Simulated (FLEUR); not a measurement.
## Sc2C: 7 runs along one coordinate

System: Sc2C (3 atoms in the cell).
Method: Kohn-Sham DFT of a periodic cell, PBE, all-electron, no spin polarisation (FLEUR MaX-R8.1 (later development tree)).

The 7 runs differ only in the geometry, by an even scaling of the cell at fixed fractional positions. The structure derives from a Materials Project entry.

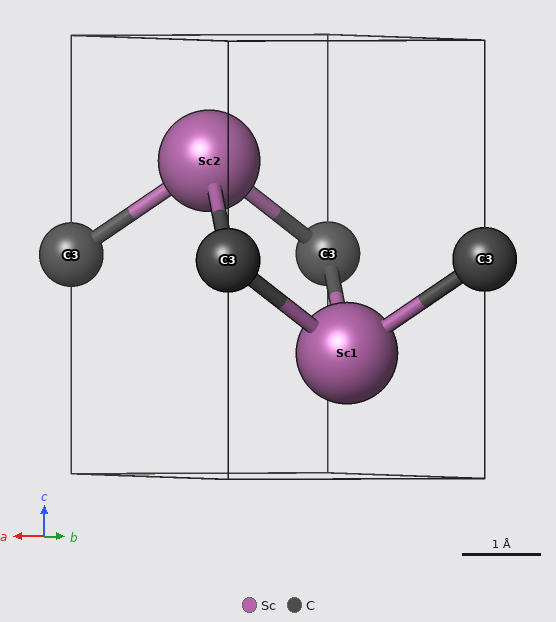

Figure 1. The structure of run 4 (ball-and-stick view of the cell of the calculation, seen at an oblique angle; atoms are numbered from 1 in the order of the input).

**Input of run 4**
```
<?xml version="1.0" encoding="UTF-8" standalone="no"?>
<fleurInput fleurInputVersion="0.39">
   <comment>
      Sc2C                                                                                                
   </comment>
   <calculationSetup>
      <cutoffs Kmax="4.17" Gmax="12.9" GmaxXC="12.9" numbands="0"/>
      <scfLoop itmax="60" minDistance="0.00001" maxIterBroyd="15" imix="Anderson" alpha="0.05" precondParam="0.0" spinf="2.0" sdNocoIR="T"/>
      <coreElectrons ctail="T" frcor="F" kcrel="0" coretail_lmax="0"/>
      <xcFunctional name="pbe" relativisticCorrections="F"/>
      <magnetism jspins="1"/>
      <soc l_soc="F" theta="0.0" phi="0.0" spav="F"/>
      <expertModes spex="0" secvar="F"/>
      <geometryOptimization l_f="T" forcealpha="1.0" forcemix="BFGS" epsdisp="0.0005" epsforce="0.0002"/>
      <ldaU l_linMix="F" mixParam="0.05" spinf="1.0"/>
   </calculationSetup>
   <cell>
      <bzIntegration valenceElectrons="26.0" mode="hist" fermiSmearingEnergy="0.00183747">
         <kPointListSelection listName="default-1"/>
         <!-- k-points included here -->
         <xi:include xmlns:xi="http://www.w3.org/2001/XInclude" href="kpts.xml"> </xi:include>
      </bzIntegration>
      <!-- symmetry operations included here -->
      <xi:include xmlns:xi="http://www.w3.org/2001/XInclude" href="sym.xml"> </xi:include>
      <bulkLattice scale="1.0">
         <bravaisMatrix>
            <row-1>    6.2981494368726141     0.0000000000000000     0.0000000000000000</row-1>
            <row-2>   -3.1490747183418208     5.4543574091850147     0.0000000000000000</row-2>
            <row-3>    0.0000000000000000     0.0000000000000000    10.6767034624977306</row-3>
         </bravaisMatrix>
      </bulkLattice>
   </cell>
   <atomSpecies>
      <species name="Scandium (Sc)" element="Sc" atomicNumber="21">
         <mtSphere radius="2.2" gridPoints="747" logIncrement="0.016"/>
         <atomicCutoffs lmax="9" lnonsphr="7"/>
         <electronConfig flipSpins="F">
            <coreConfig>(1s1/2) (2s1/2) (2p1/2) (2p3/2)</coreConfig>
            <valenceConfig>(3s1/2) (3p1/2) (3p3/2) (4s1/2) (3d3/2) (3d5/2)</valenceConfig>
            <stateOccupation state="(3d3/2)" spinUp="0.200000" spinDown="0.200000"/>
            <stateOccupation state="(3d5/2)" spinUp="0.300000" spinDown="0.300000"/>
         </electronConfig>
         <energyParameters s="4" p="4" d="3" f="4"/>
         <lo type="SCLO" l="0" n="3" eDeriv="0"/>
         <lo type="SCLO" l="1" n="3" eDeriv="0"/>
         <lo type="SCLO" l="1" n="3" eDeriv="1"/>
         <lo type="SCLO" l="2" n="3" eDeriv="2"/>
         <lo type="SCLO" l="3" n="4" eDeriv="2"/>
      </species>
      <species name="Carbon (C)" element="C" atomicNumber="6">
         <mtSphere radius="1.68" gridPoints="573" logIncrement="0.018"/>
         <atomicCutoffs lmax="8" lnonsphr="6"/>
         <electronConfig flipSpins="F">
            <coreConfig>(1s1/2)</coreConfig>
            <valenceConfig>(2s1/2) (2p1/2) (2p3/2)</valenceConfig>
            <stateOccupation state="(2p1/2)" spinUp="0.333333" spinDown="0.333333"/>
            <stateOccupation state="(2p3/2)" spinUp="0.666667" spinDown="0.666667"/>
         </electronConfig>
         <energyParameters s="2" p="2" d="3" f="4"/>
         <lo type="SCLO" l="0" n="2" eDeriv="2"/>
         <lo type="SCLO" l="1" n="2" eDeriv="2"/>
         <lo type="SCLO" l="2" n="3" eDeriv="2"/>
      </species>
   </atomSpecies>
   <atomGroups>
      <atomGroup species="Scandium (Sc)">
         <relPos label="                   1">1.000/3.000 -1.000/3.000 .2824363300</relPos>
         <relPos label="                   2">-1.000/3.000 1.000/3.000 -.2824363300</relPos>
         <force calculate="T" relaxXYZ="TTT"/>
      </atomGroup>
      <atomGroup species="Carbon (C)">
         <relPos label="                   3">.0000000000 .0000000000 1.000/2.000</relPos>
         <force calculate="T" relaxXYZ="TTT"/>
      </atomGroup>
   </atomGroups>
   <output dos="F" band="F" slice="F">
      <checks vchk="F" cdinf="F"/>
      <bandDOS minEnergy="-.5*Htr" maxEnergy="0.5*Htr" sigma="0.015" storeEVData="T"/>
      <vacuumDOS vacdos="F" integ="F" star="F" nstars="0" locx1="0.0" locy1="0.0" locx2="0.0" locy2="0.0" nstm="0" tworkf="0.0"/>
      <unfoldingBand unfoldBand="F" supercellX="1" supercellY="1" supercellZ="1"/>
      <plotting iplot="0" polar="F">
         <plot TwoD="T" vec1="  1.0  0.0  0.0" vec2="  0.0  1.0  0.0" vec3="  0.0  0.0  1.0" zero="  0.0  0.0  0.0" file="plot"/>
      </plotting>
      <chargeDensitySlicing numkpt="0" minEigenval="0.0" maxEigenval="0.0" nnne="0" pallst="F"/>
      <specialOutput eonly="F"/>
      <moessbauerParams electricFieldGradient="T" isomerShift="T" coreHyperfine="T" valenceHyperfine="T"/>
      <magneticCircularDichroism mcd="F" energyLo="-10.0" energyUp="0.0"/>
   </output>
  <!-- We include the file relax.xml here to enable relaxations (see documentation) -->
  <xi:include xmlns:xi="http://www.w3.org/2001/XInclude" href="relax.xml"> <xi:fallback/> </xi:include>
</fleurInput>
```

Command:
```bash
inpgen -f crystal.txt -profile fastHighL; fleur_MPI
```

Run 6 has the same physical settings and fractional positions; its lattice vectors (Å) are:
```
   3.376695    0.000000    0.000000
  -1.688348    2.924304    0.000000
   0.000000    0.000000    5.724217
```

**Results, with one run withheld**

```csv
run,volume per atom (Å³),"free energy per atom, from the lowest run given (meV)"
1,17.030,19.98
2,17.392,7.94
3,17.754,1.38
4,18.117,0.00
5,18.479,3.34
6,18.841,?
7,19.204,22.22
```

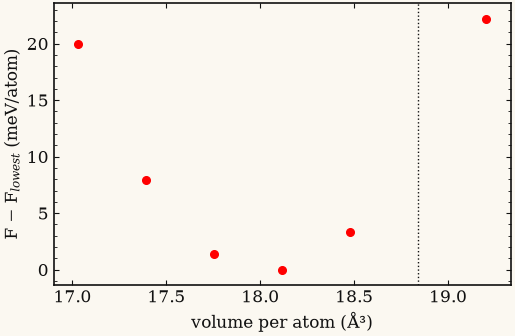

Figure 2. Free energy per atom of the runs given; the dotted line marks run 6.

Estimate the energy of run 6 from the others.

A cubic polynomial in V^(−2/3) (the Birch–Murnaghan form), fitted to the 6 runs given, misses them by at most 0.04 meV per atom. With x = V^(−2/3) − 0.14574 Å⁻², it reads F = −0.0092714 + 433.67 x + 6.256e+05 x² − 7.238e+05 x³ (meV per atom). At run 6 it gives 10.82 meV per atom, and the run itself gives 10.88. The fit has its minimum at 18.038 Å³ per atom, where V d²F/dV² gives 105 GPa. Cell shape and fractional positions are held, so this is the stiffness under even scaling; the relaxed bulk modulus wasn't computed.

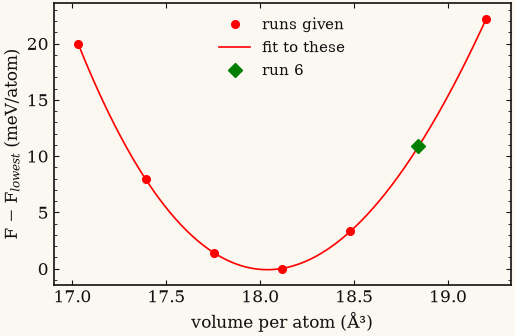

Figure 3. The fit and the withheld run.

**End of the output (run 6)**
```
[...]

 Iteration:    11   Distance:       0.01180840 me/bohr^3
Nuclear radius smaller than smallest radial mesh point for atom type 2 -- skipping its core isomer shift
Nuclear radius smaller than smallest radial mesh point for atom type 2 -- skipping its isomer shift

 Iteration:    12   Distance:       0.00452292 me/bohr^3
Nuclear radius smaller than smallest radial mesh point for atom type 2 -- skipping its core isomer shift
Nuclear radius smaller than smallest radial mesh point for atom type 2 -- skipping its isomer shift

 Iteration:    13   Distance:       0.00122578 me/bohr^3
Nuclear radius smaller than smallest radial mesh point for atom type 2 -- skipping its core isomer shift
Nuclear radius smaller than smallest radial mesh point for atom type 2 -- skipping its isomer shift

 Iteration:    14   Distance:       0.00045836 me/bohr^3
Nuclear radius smaller than smallest radial mesh point for atom type 2 -- skipping its core isomer shift
Nuclear radius smaller than smallest radial mesh point for atom type 2 -- skipping its isomer shift

 Iteration:    15   Distance:       0.00003527 me/bohr^3
Nuclear radius smaller than smallest radial mesh point for atom type 2 -- skipping its core isomer shift
Nuclear radius smaller than smallest radial mesh point for atom type 2 -- skipping its isomer shift

 Iteration:    16   Distance:       0.00003295 me/bohr^3
Nuclear radius smaller than smallest radial mesh point for atom type 2 -- skipping its core isomer shift
Nuclear radius smaller than smallest radial mesh point for atom type 2 -- skipping its isomer shift

 Iteration:    17   Distance:       0.00002016 me/bohr^3
Nuclear radius smaller than smallest radial mesh point for atom type 2 -- skipping its core isomer shift
Nuclear radius smaller than smallest radial mesh point for atom type 2 -- skipping its isomer shift

 Iteration:    18   Distance:       0.00000742 me/bohr^3

 ********************************************************************
 Run finished successfully
 Stop message:
   all done
 ********************************************************************
```

Wall times with 3 atoms in the input: PBE equation of state (6 runs), 69 to 84 s each; PBE single point, 1.9 min. They ran on one thread of Arm Neoverse V1. Each time covers all that its run computed. The hosts were shared, so the times are rough.
